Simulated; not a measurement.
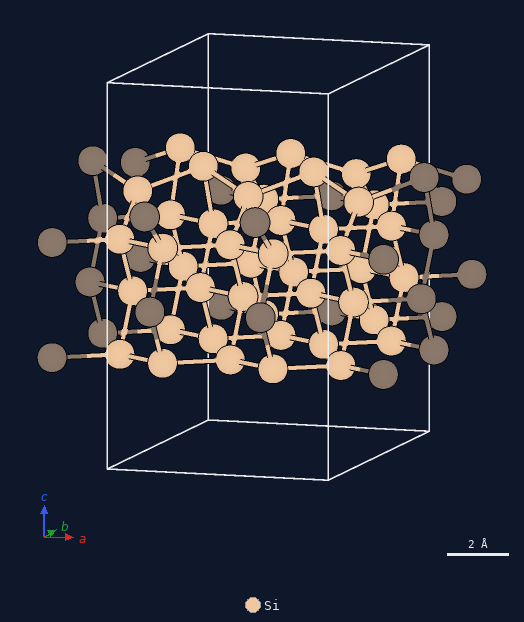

Figure 1. The structure (ball-and-stick view of the 2 × 1 repeat of the cell, with the vacuum cut short, seen slightly off an axis; neighbours outside the cell are drawn fainter). An atom can appear more than once, as a periodic image.

**Single-point calculation of Si**

- system: Si (slab, 16 atoms in the cell)
- method: DFT, PBEsol, plane waves, PAW, no spin polarisation

The structure derives from an entry of the Crystallography Open Database. Figures and captions count atoms from 1; the log counts them from 0 in places.

**Output**
```
scf.n_extra_bands = 2 over 32 filled bands (N_el = 64.0): the run solves 34 bands
Engine: dft, x86_64-unknown-linux-gnu
Pseudopotentials: kind: paw
Pseudopotential: Si, paw, valence charge 4, recommended cutoff 420 eV (normal), Si.paw
Functional definition: PBEsol
  exchange = pbesol_x
  correlation = pbesol_c
Crystal: 16 atoms, lattice volume = 866.716 Å³
Basis set: ecut = 420 eV, 16997 PW (Γ), exchange–correlation on 54×150×288 points (8 copies of the dense FFT grid, shifted against one another)
Bands: 34, of which v1, the nominal top of the filled ones, is band 32 counted from 1 (31 counted from 0)
Symmetry: 1 space group operations
Space group: P1 (ITA 1), of the structure as read, at distance tolerance 9.5e-5 Å
k-points: 19 of 36 (time reversal used)
Non-local potential: Si, projectors of the file, l = 0: 2, l = 1: 2, l = 2: 2
PAW form: soft (Blöchl's): semilocal exchange-correlation on the pseudo side does not see the compensation charge
PAW frozen core: Si, regenerated for the run's functional, and the local potential with it (the file was generated under x = pbe(κ = 0.804, μ = 0.2195149727645171), c = pbe(β = 0.06672455060314922))
PAW one-centre angular grid: Si, 110 points (default); XC on 64 Gauss nodes
Initial density: superposition of atomic densities (neutral atoms: chi_scale 0, normalization atom), corrected by the library's trained network
Initial wavefunctions: pseudopotential atomic-orbital guess
Functional: x = pbesol(κ = 0.804, μ = 0.12345679012345678), c = pbesol(β = 0.046)
SCF iter   1: F=—  HF=-9934.919117 eV  |F-HF|=—  |Δ(HF+E_count)|=         —  Δρ=3.60e-3  dr2=1.09e0  ethr=1.77e-3  p=0.071 e·Å  D=1.49e-2 V/Å  ΔV_dip=-0.31 eV  dr2_dipole=4.33e-1  V_vac-E_F(+/−)=4.64/4.95 eV  ⟨swp⟩=9.7  Hψ=4318  notcnv=0
efield: sawtooth ramp at fractional position 0.9843 (placed from the atoms, in the widest stretch of the axis that holds none; the zero of the levels goes with the place), width 0.0400; the density the first Hamiltonian is built on has a dipole p = 0.071 e·Å; the dipole correction subtracts the counter field D = 1.49e-2 V/Å, which shifts the + side's vacuum level by -0.31 eV against the − side's; the planar-averaged density in the ramp window peaks in size at 2.2e-6 e/Å³
preconditioner: auto → LDOS  [metal: Δε(μ)=0.024 eV  Ē_g=5.092 eV  σ=0.050 eV  W_gap=0.26  n_scr=78 (ndim 8)  ℏωp=10.1 eV  f_vac=0.527  D(μ)=9.75/eV (n_scr^D=36)  β→1.0]
SCF iter   2: F=—  HF=-9934.850542 eV  |F-HF|=—  |Δ(HF+E_count)|=   6.86e-2  Δρ=1.80e-3  dr2=1.57e-1  ethr=1.71e-3  p=0.016 e·Å  D=3.38e-3 V/Å  ΔV_dip=-0.07 eV  dr2_dipole=3.48e-2  V_vac-E_F(+/−)=4.85/4.92 eV  ⟨swp⟩=1.9  Hψ=873  notcnv=0
SCF iter   3: F=—  HF=-9934.838467 eV  |F-HF|=—  |Δ(HF+E_count)|=   1.21e-2  Δρ=5.70e-4  dr2=1.87e-2  ethr=2.45e-4  p=0.030 e·Å  D=6.24e-3 V/Å  ΔV_dip=-0.13 eV  dr2_dipole=4.67e-3  V_vac-E_F(+/−)=4.81/4.94 eV  ⟨swp⟩=2.5  Hψ=1078  notcnv=0
SCF iter   4: F=—  HF=-9934.837643 eV  |F-HF|=—  |Δ(HF+E_count)|=   8.24e-4  Δρ=2.29e-4  dr2=2.84e-3  ethr=2.92e-5  p=0.026 e·Å  D=5.40e-3 V/Å  ΔV_dip=-0.11 eV  dr2_dipole=2.09e-4  V_vac-E_F(+/−)=4.81/4.92 eV  ⟨swp⟩=2.4  Hψ=1113  notcnv=0
SCF iter   5: F=—  HF=-9934.837439 eV  |F-HF|=—  |Δ(HF+E_count)|=   2.04e-4  Δρ=8.85e-5  dr2=2.36e-4  ethr=4.44e-6  p=0.025 e·Å  D=5.15e-3 V/Å  ΔV_dip=-0.11 eV  dr2_dipole=3.68e-6  V_vac-E_F(+/−)=4.81/4.92 eV  ⟨swp⟩=2.8  Hψ=1227  notcnv=0
SCF iter   6: F=—  HF=-9934.837417 eV  |F-HF|=—  |Δ(HF+E_count)|=   2.20e-5  Δρ=3.24e-5  dr2=4.31e-5  ethr=3.69e-7  p=0.024 e·Å  D=5.09e-3 V/Å  ΔV_dip=-0.11 eV  dr2_dipole=3.87e-6  V_vac-E_F(+/−)=4.81/4.92 eV  ⟨swp⟩=2.5  Hψ=1257  notcnv=0
SCF iter   7: F=—  HF=-9934.837296 eV  |F-HF|=—  |Δ(HF+E_count)|=   1.21e-4  Δρ=1.04e-5  dr2=2.94e-6  ethr=6.74e-8  p=0.024 e·Å  D=5.03e-3 V/Å  ΔV_dip=-0.10 eV  dr2_dipole=3.11e-7  V_vac-E_F(+/−)=4.81/4.92 eV  ⟨swp⟩=2.1  Hψ=1084  notcnv=0
SCF iter   8: F=—  HF=-9934.837296 eV  |F-HF|=—  |Δ(HF+E_count)|=   4.15e-7  Δρ=3.53e-6  dr2=4.50e-7  ethr=4.59e-9  p=0.024 e·Å  D=5.02e-3 V/Å  ΔV_dip=-0.10 eV  dr2_dipole=4.98e-8  V_vac-E_F(+/−)=4.81/4.92 eV  ⟨swp⟩=2.2  Hψ=1234  notcnv=0
SCF iter   9: F=—  HF=-9934.837297 eV  |F-HF|=—  |Δ(HF+E_count)|=   1.50e-7  Δρ=1.15e-6  dr2=1.05e-7  ethr=1.56e-10  p=0.024 e·Å  D=5.02e-3 V/Å  ΔV_dip=-0.10 eV  dr2_dipole=1.98e-8  V_vac-E_F(+/−)=4.81/4.92 eV  ⟨swp⟩=7.9  Hψ=3462  notcnv=0
SCF iter  10: F=-9934.837297 eV  HF=-9934.837297 eV  |F-HF|=7.46e-10  |Δ(HF+E_count)|=   3.65e-9  Δρ=4.83e-7  dr2=1.06e-8  ethr=1.56e-10  p=0.024 e·Å  D=5.02e-3 V/Å  ΔV_dip=-0.10 eV  dr2_dipole=2.34e-9  V_vac-E_F(+/−)=4.81/4.92 eV  ⟨swp⟩=4.9  Hψ=2504  notcnv=0
SCF 1 converged in 10 iterations: F = -9934.837297 eV  dr2 = 1.06e-8
  greatest PAW one-centre occupation: 0.688 electrons in one spin orbital (limit 2), on the Si atom at site 14 (counted from 0), in its partial waves of l = 0
```

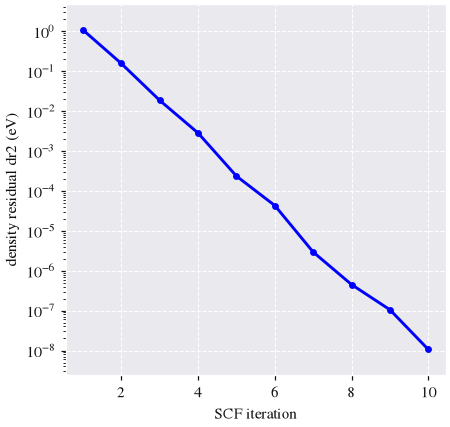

Figure 2. Convergence of the self-consistent field: density residual dr2 against the SCF iteration. The residual falls at every step.

```
SCF converged after 10 iterations
Free energy (F): -9934.837297 eV
Harris-Foulkes:  -9934.837297 eV  (|F-HF|=7.46e-10)
Internal energy: -9934.824051 eV  (E = F + TS)
E sigma→0 (E₀):  -9934.830674 eV
Entropy (-TS):   -0.013246 eV (-0.828 meV/atom)
Fermi energy:    -0.799878 eV
Dipole field:    D = 0.004988 V/Å  (p = 0.023892 e·Å, saw-weighted, corrected)
Work function:   Φ+ = 4.8134 eV   Φ− = 4.9170 eV
Levels:          The Fermi level and band energies are counted from a zero that moves with the ramp; work functions are not
--- Per-component energies (eV) ---
  E_band       = -353.501050
  E_kinetic    = 627.121247
  E_local      = -13076.095169  (includes V_loc(G=0)·N_el)
  E_nonlocal   = 417.201494
  E_hartree    = 6224.979071
  E_xc         = -865.100116
  E_vxc        = -735.750456  (∫ρ·V_xc dr)
  E_paw        = -7979.459792  (= ΣΔE_a)
  E_vpaw       = -35.976162  (= ΣTr[D̂ρ^β])
  E_aug_tail   = 0.000102  (compensation charges beyond the density's cutoff)
  E_efield     = 0.000060  (sawtooth field / dipole correction)
  E_vefield    = 0.043782  (∫n·V_field dr)
  E_ewald      = 4716.024082
  E_core_change = 0.504971  (= ΣΔE_core)
  E_smearing   = -0.013246  (= −TS)
  E_closure    = 0.000000  (closes the sum)
  Σ components = -9934.837297   (vs F -9934.837297, Δ=0.00e0)
--- Forces (eV/Å), atoms counted from 1 ---
  atom   1  Si     0.00198908     0.71644320     0.28254278
  atom   2  Si     0.00112389     0.62580846     0.05860731
  atom   3  Si    -0.00226376    -0.72107624     0.29233905
  atom   4  Si    -0.00095421    -0.62278954     0.05431302
  atom   5  Si     0.00186310     0.09684084    -0.23418462
  atom   6  Si    -0.00154727     0.03248299    -0.11262197
  atom   7  Si    -0.00058850    -0.02264655    -0.09913577
  atom   8  Si    -0.00093698    -0.10368005    -0.23733852
  atom   9  Si     0.00134980    -0.00933068    -0.00261750
  atom  10  Si     0.00125830     0.00901676     0.00407151
  atom  11  Si    -0.00112873     0.00679667     0.00136596
  atom  12  Si    -0.00068617    -0.00827804     0.00363148
  atom  13  Si    -0.00059236    -0.00063524    -0.00473167
  atom  14  Si    -0.00184501    -0.00486196     0.00112135
  atom  15  Si    -0.00091328     0.00477841    -0.00745862
  atom  16  Si     0.00387205     0.00113233     0.00014427
  max |Σ_I F_I| component: 4.81e-5 eV/Å
--- Band table (eV; the first three rows and the last of 19) ---
  k-point 0: bands = ["-12.5048", "-11.5137", "-11.4132", "-11.1546", "-10.4723", "-10.3292", "-9.5134", "-8.7076", "-8.2359", "-6.9539", "-6.6110", "-6.3312", "-5.3204", "-4.6883", "-4.2500", "-4.0884", "-3.9982", "-3.4812", "-3.0384", "-2.6409", "-2.6037", "-2.5944", "-2.5803", "-2.4287", "-2.0246", "-1.8955", "-1.8418", "-1.5011", "-1.3489", "-0.8896", "-0.8831", "-0.8776", "-0.8465", "-0.4020"]
  k-point 1: bands = ["-12.4381", "-11.9070", "-11.1753", "-10.8397", "-10.7108", "-10.0814", "-9.5582", "-9.3296", "-7.6264", "-7.0570", "-6.5597", "-6.3255", "-5.5116", "-4.8489", "-4.2769", "-3.8310", "-3.7083", "-3.4238", "-3.2431", "-2.9668", "-2.8738", "-2.5534", "-2.4808", "-2.1802", "-2.1114", "-1.7728", "-1.7083", "-1.5832", "-1.3736", "-1.0482", "-0.9750", "-0.8386", "-0.5591", "-0.3090"]
  k-point 2: bands = ["-12.2615", "-12.2118", "-11.0807", "-10.8873", "-10.2968", "-10.0788", "-9.7846", "-9.6311", "-7.3424", "-6.7860", "-6.7379", "-6.3859", "-5.6400", "-5.0915", "-3.9442", "-3.7593", "-3.4862", "-3.4189", "-3.2844", "-3.2116", "-2.9837", "-2.8147", "-2.4207", "-2.2689", "-1.9104", "-1.8757", "-1.5269", "-1.4512", "-1.2976", "-1.2331", "-0.9454", "-0.8703", "-0.3857", "-0.2456"]
  k-point 18: bands = ["-10.7889", "-10.4333", "-10.0304", "-9.9263", "-9.4724", "-9.1199", "-8.7535", "-8.6003", "-7.9355", "-7.6784", "-7.5017", "-7.3837", "-7.1051", "-7.0079", "-6.7902", "-6.1244", "-4.7365", "-4.3983", "-4.1829", "-4.0512", "-4.0020", "-3.6130", "-3.5186", "-3.3861", "-2.9992", "-2.9520", "-2.5751", "-2.3058", "-1.8497", "-1.6256", "-1.1386", "-0.9900", "-0.8937", "-0.6371"]
```

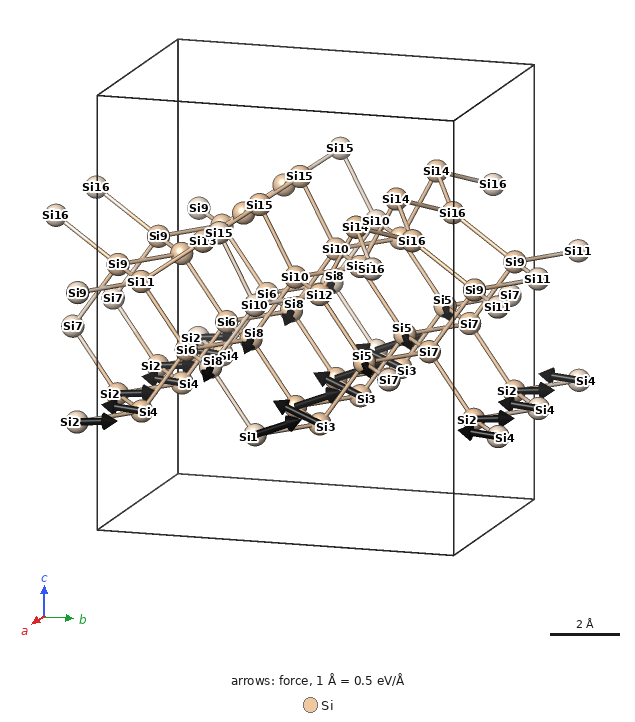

Figure 3. Forces on the atoms as black arrows (ball-and-stick view of the 2 × 1 repeat of the cell, with the vacuum cut short, seen slightly off an axis; neighbours outside the cell are drawn fainter; atoms are numbered from 1 in the order of the input); the smallest are left out. The largest act on Si3 (0.78 eV/Å); Si1 (0.77 eV/Å); Si2, Si4 (0.63 eV/Å); Si8 (0.26 eV/Å), among others. The geometry is not a stationary point of this energy.

The run was set up as follows.

**Input**
```yaml
crystal:
  lattice:
    - [3.8417168286, 0.0, 0.0]
    - [0.0, 10.8660160835, 0.0]
    - [0.0, 0.0, 20.7625752429]
  atoms:
    - { symbol: Si, position: [0.5, 0.5, 0.3612268667] }
    - { symbol: Si, position: [0.5, 0.0, 0.3612268667] }
    - { symbol: Si, position: [0.0, 0.625, 0.3612268667] }
    - { symbol: Si, position: [0.0, 0.125, 0.3612268667] }
    - { symbol: Si, position: [0.0, 0.75, 0.4537422889] }
    - { symbol: Si, position: [0.0, 0.25, 0.4537422889] }
    - { symbol: Si, position: [0.5, 0.875, 0.4537422889] }
    - { symbol: Si, position: [0.5, 0.375, 0.4537422889] }
    - { symbol: Si, position: [0.4996155856, 0.0019639327, 0.5468682069] }
    - { symbol: Si, position: [0.5001086142, 0.4996558843, 0.5469279146] }
    - { symbol: Si, position: [-6.9237e-05, 0.1236906803, 0.5469759531] }
    - { symbol: Si, position: [0.0003493918, 0.6247155199, 0.5467420942] }
    - { symbol: Si, position: [0.0029295765, 0.297844771, 0.6113880299] }
    - { symbol: Si, position: [-0.0040311617, 0.7257745329, 0.6468727233] }
    - { symbol: Si, position: [0.5028747961, 0.3996592412, 0.647448485] }
    - { symbol: Si, position: [0.4957634615, 0.8274779967, 0.6109052662] }
basis:
  ecutwfc: 420
kpoints:
  mp_grid: { grid: [9, 4, 1] }
hamiltonian:
  xc: pbesol
scf:
  occupations: { method: gaussian, width: 0.05 }
  n_extra_bands: 2
output:
  forces: true
  eigenvalues: true
efield:
  axis: 3
  dipole_correction: true
  ramp_width: 0.04
```

Run as:
```bash
dft run input.yaml --threads 2 --pin off --max-ram 5120MiB --backend cpu --events-out ev --progress --plain --runs-dir out
```

**Results in brief**

```tsv
quantity	value
outcome	converged
electrons treated	64
free energy	−9934.8373 eV
Fermi energy	−0.800 eV
gap on the k-point mesh	none (metallic)
largest force (length of the vector)	0.778 eV/Å
hardware	2 threads of Intel Xeon @ 2.50GHz (Skylake/Cascade Lake), 189 GiB of memory available, shared host
wall time	80 s (CPU time 2.6 min)
peak memory	1.1 GiB
```

**Remarks**

Settings noted for this run: scf.n_extra_bands set to 2.
